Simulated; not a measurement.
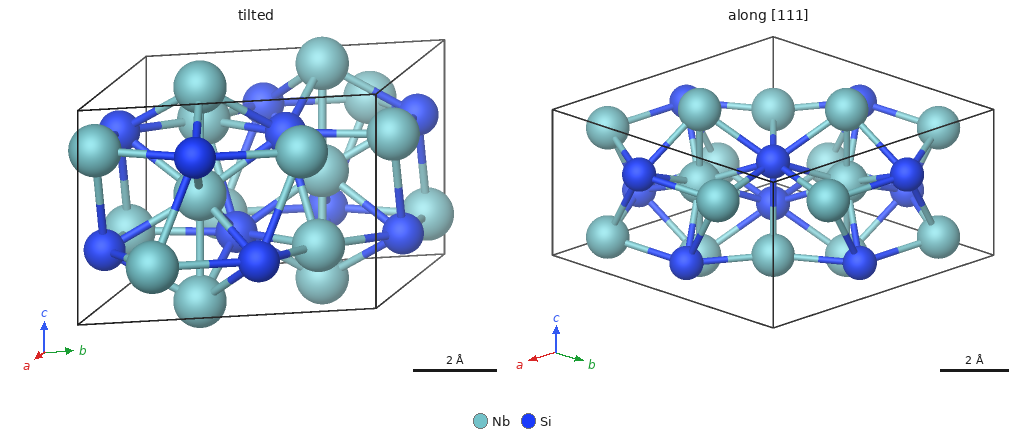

A ball-and-stick picture of a crystal structure, seen slightly off an axis and along [111]. The lines enclose the conventional unit cell; boundary atoms appear with their images. Cell: a = 7.571 Å, b = 7.571 Å, c = 5.275 Å, α = 90.00°, β = 90.00°, γ = 120.00°.

- Its composition is Nb5Si3.
- The symmetry is that of P6_3/mcm (No. 193), on a primitive hexagonal lattice.
- Atoms per cell: 16 (10 Nb, 6 Si).
- The coordination shell of Si holds nine Nb at about 2.6 to 2.8 Å. Nb takes two kinds of site: 6g with five Si at about 2.6 to 2.8 Å; 4d with six Si and two Nb (about 2.7 Å to Si, 2.6 Å to Nb). Not all metal-metal contacts are counted.
- The bonds build a three-dimensional framework.

Provenance: a structure as deposited in the Crystallography Open Database. The picture shows the end point of a geometry optimisation with DFT PBE, scalar-relativistic, plane waves, PAW.

Timing: the PBE cell relaxation behind this (16 atoms in its input) took 6.5 min on one thread of Arm Neoverse V1, with a peak memory of 0.9 GiB. The host was shared with other jobs. The program was a development build.
